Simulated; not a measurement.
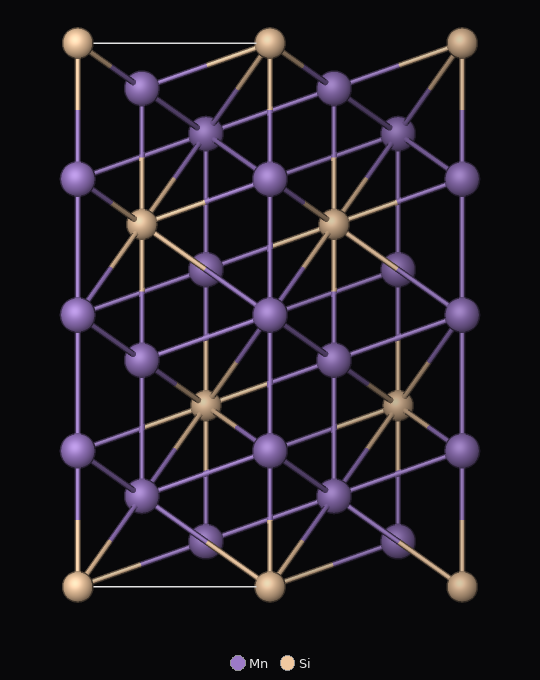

The picture looks along a close-packed row of the hexagonal mesh; [111] points upwards. Every atom sits on one of the three columns of the mesh; call them A, B, C in the order in which they first turn up. The box is the hexagonal cell of the face-centred cubic lattice. The sequence starts with the first layer at or above the cell's origin.

Mn₃Si (space group Fm-3m, No. 225): the geometry relaxed with DFT PBE, scalar-relativistic, plane waves, PAW.

### Give the sequence of layers in one repeat, with element and column.

Si(A) – Mn(B) – Mn(C) – Mn(A) – Si(B) – Mn(C) – Mn(A) – Mn(B) – Si(C) – Mn(A) – Mn(B) – Mn(C) (twelve layers in 9.77 Å).

### How are the Si layers alone stacked?

Si layers alone: ABC, the cubic close-packed type.

### Which positions between or in the Si layers do the other atoms fill?

Mn: six tetrahedral sites and three octahedral sites in each hexagonal cell.

Heights of the layers:

| layer | atoms (column) | height (Å) | to next (Å) |
| --- | --- | --- | --- |
| 1 | Si(A) | 0.00 | 0.81 |
| 2 | Mn(B) | 0.81 | 0.82 |
| 3 | Mn(C) | 1.63 | 0.81 |
| 4 | Mn(A) | 2.44 | 0.81 |
| 5 | Si(B) | 3.26 | 0.82 |
| 6 | Mn(C) | 4.07 | 0.81 |
| 7 | Mn(A) | 4.89 | 0.81 |
| 8 | Mn(B) | 5.70 | 0.82 |
| 9 | Si(C) | 6.52 | 0.81 |
| 10 | Mn(A) | 7.33 | 0.81 |
| 11 | Mn(B) | 8.14 | 0.82 |
| 12 | Mn(C) | 8.96 | 0.81 |

Timing: a run of the PBE cell relaxation behind this (4 atoms in its input) needed 80 s (wall time) on one thread of Arm Neoverse V2, with a peak memory of 0.58 GiB. Command: `dft run input.yaml --threads 1 --pin off --max-ram 2560MiB --backend cpu --events-out ev --progress --plain --runs-dir out`. The host was shared with other jobs. The program was a development build.
